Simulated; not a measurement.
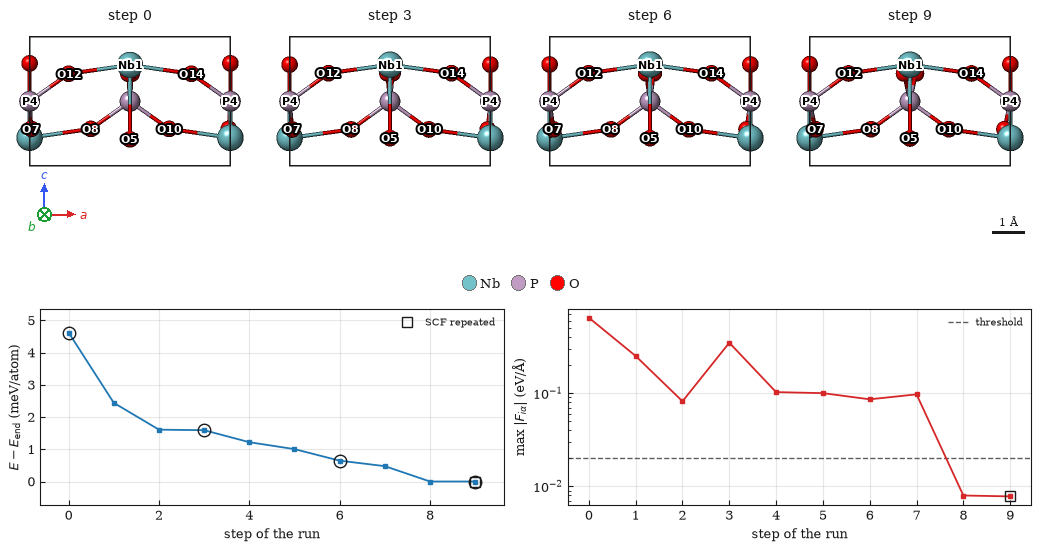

Frames of a relaxation of crystalline NbPO5 (set up in P4/n), marked on the history of the run. A ball-and-stick model of the cell of the calculation, seen along the b axis.

The calculation used DFT, PBE, plane-wave PAW, default files, scalar-relativistic.

Input
```yaml
crystal:
  lattice:
    - [6.4038, 0.0, 0.0]
    - [0.0, 6.4038, 0.0]
    - [0.0, 0.0, 4.1175]
  atoms:
    - { symbol: Nb, position: [0.5, 0.0, 0.7816] }
    - { symbol: Nb, position: [0.0, 0.5, 0.2184] }
    - { symbol: P, position: [0.5, 0.5, 0.5] }
    - { symbol: P, position: [0.0, 0.0, 0.5] }
    - { symbol: O, position: [0.5, 0.0, 0.2058] }
    - { symbol: O, position: [0.0, 0.5, 0.7942] }
    - { symbol: O, position: [0.0082, 0.1945, 0.2866] }
    - { symbol: O, position: [0.3055, 0.5082, 0.2866] }
    - { symbol: O, position: [0.9918, 0.8055, 0.2866] }
    - { symbol: O, position: [0.6945, 0.4918, 0.2866] }
    - { symbol: O, position: [0.4918, 0.3055, 0.7134] }
    - { symbol: O, position: [0.1945, 0.9918, 0.7134] }
    - { symbol: O, position: [0.5082, 0.6945, 0.7134] }
    - { symbol: O, position: [0.8055, 0.0082, 0.7134] }
kpoints:
  mp_grid: { grid: [4, 4, 6] }
scf:
  occupations: { method: fermi_dirac, width: 0.02 }
hamiltonian:
  xc: pbe
  pseudopotentials: { kind: paw }
output:
  forces: true
  stress: true
  populations: true
  efg:
    quadrupole_moments_barn: { Nb: -0.32, O: -0.02558 }
    contact_densities: true
relax:
  f_tol: 0.02
  max_steps: 60
```

Run as
```bash
dft run input.yaml --threads 1 --pin off --max-ram 2560MiB --backend cpu --events-out ev --progress --plain --runs-dir out
```

Question: Describe the path.

Answer: The largest moves, 0.14 Å, are those of 8 atoms (O7, O8, O9, O10 and others). O9 goes along −a. By element the largest moves are O 0.14 Å, Nb 0.01 Å. P stays in place. The lattice vectors keep their values. Among the contacts that change: Nb1–O5 1.747 → 1.764 Å, Nb1–O5 (another image) 2.371 → 2.353 Å, P3–O10 1.525 → 1.539 Å, Nb1–O11 1.977 → 1.990 Å. Among the angles between lasting bonds that change: Nb1–O13–P3 152.7° → 149.8°. The space group stays P4/n (No. 85). Over 8 accepted moves (9 points after the start) the energy falls by 4.6 meV per atom. Largest force component: 0.65 eV/Å at the start, 0.0078 eV/Å at the end. 1 step only repeated the SCF at the same geometry. Cost: 100 s on 1 thread of Arm Neoverse V2, with other jobs on the host, peak memory 0.53 GiB. From step 0 to 3: O atoms move most (0.04 Å), energy −3.0 meV per atom. From step 3 to 6: O atoms move most (0.04 Å), energy −0.9 meV per atom. From step 6 to 9: O atoms move most (0.07 Å), energy −0.6 meV per atom.
